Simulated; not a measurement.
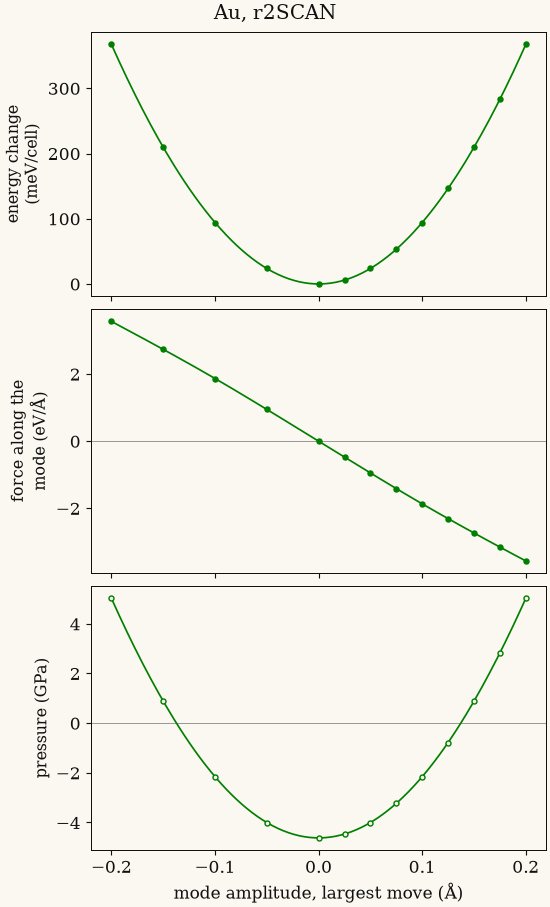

The plot gives the computed energy change, force along the mode and pressure against mode amplitude for Au, space group Im-3m (No. 229).

Structure:
```xyz
2
Lattice="0.0000 -3.3145 0.0000 -3.3145 0.0000 0.0000 0.0000 0.0000 -3.3145" Properties=species:S:1:pos:R:3 pbc="T T T"
Au   -1.6573   -1.6573   -1.6573
Au    0.0000    0.0000    0.0000
```

Displacement pattern for amplitude 1 (x, y, z for each atom, in the order of the cell):
```json
{"atom": "Au1", "x": "0.00", "y": "1.00", "z": "0.00"}
{"atom": "Au2", "x": "0.00", "y": "-1.00", "z": "0.00"}
```

How it was computed, with an electronic-structure code: a normal mode of the cell frozen into a crystal at growing amplitude, by plane-wave density functional theory with PAW datasets, free energies less that of the undisturbed cell, pressure positive in compression; scalar-relativistic. Level: r2SCAN, no spin polarisation.

| setting | value |
| --- | --- |
| wave cutoff | 500 eV |
| k mesh | 14×14×14 |
| occupations | Gaussian |
| smearing width | 0.15 eV |
| k shift | (0, 0, 0) (mesh steps) |
| start | as given |

The points at mode amplitude −0.15, −0.05, 0.1 and 0.2 follow from computed ones by symmetry.

Question: Is the given structure stable along this path?

Answer: Yes: the energy rises on both sides of the starting structure, which is therefore a minimum along this path.

Question: How does the force along the mode vary with mode amplitude?

Answer: It falls from 3.57 eV/Å at mode amplitude −0.200 Å to −3.57 eV/Å at 0.200 Å, and changes sign near 0.000 Å.

Note: reference crystal is not relaxed.

The computed values:

```
mode amplitude, largest move (Å)  energy change (meV/cell)  force along the mode (eV/Å)  pressure (GPa)
                          -0.200                     367.2                         3.57           5.021
                          -0.150                     209.5                         2.73           0.883
                          -0.100                      94.2                         1.87          -2.157
                          -0.050                      23.7                         0.95          -4.003
                           0.000                       0.0                         0.00          -4.621
                           0.025                       5.9                        -0.47          -4.466
                           0.050                      23.7                        -0.95          -4.003
                           0.075                      53.2                        -1.41          -3.232
                           0.100                      94.2                        -1.87          -2.157
                           0.125                     146.4                        -2.31          -0.783
                           0.150                     209.5                        -2.73           0.883
                           0.175                     283.1                        -3.16           2.825
                           0.200                     367.2                        -3.57           5.021
```

Timing: 9 of the runs behind this (r2SCAN single point; inputs of 2 atoms) needed 7.5 to 22 s of wall time each (median 18 s), on 2 threads of Arm Neoverse V1. Launch command: `dft run input.yaml --threads 2 --pin off --max-ram 5120MiB --backend cpu --events-out ev --progress --plain --runs-dir out`. The hosts were shared with other jobs. The program was a development build.
